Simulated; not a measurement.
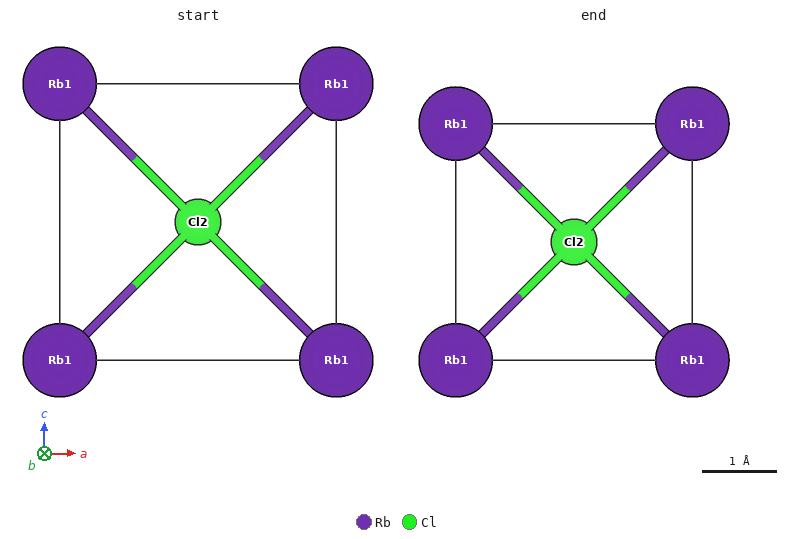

The structure of solid RbCl (set up in Pm-3m) before (left) and after (right) a relaxation, at one scale.

The picture is a ball-and-stick view of the cell of the calculation, seen along the b axis.

Case: relaxed at 40 GPa.

These are results of DFT LDA, scalar-relativistic, plane waves, PAW, not measurements. (plane-wave cutoff 420 eV; k-point mesh 6 × 6 × 6; occupations fixed; target pressure 40 GPa; no spin polarisation; cell and atoms relaxed; force threshold 0.001 eV/Å; at most 60 steps)

Q: What changed between the two?

A: No atom moves by more than 0.005 Å relative to the cell. The drawn cell changes as follows: a = b = c 3.785 → 3.239 Å (−14.4 %); the volume changes by −37.3 %. Near-neighbour distances that change, for instance: Rb1–Rb1 3.785 → 3.239 Å, Rb1–Cl2 3.278 → 2.805 Å. The space group stays Pm-3m (No. 221). Over 5 accepted moves (6 points after the start) the energy rises by 802 meV per atom. With the target pressure of 40 GPa, the enthalpy E + pV changes by −1724 meV per atom. All forces vanish by symmetry, so only the cell relaxes. Pressure: 0.01 GPa at the start and 40.00 GPa at the end. At 1 point the geometry stayed and the basis and grid were re-selected for the new cell (energy shift of 0.3 meV per atom at most each time). The run took of the order of 5 core-seconds on a shared host.
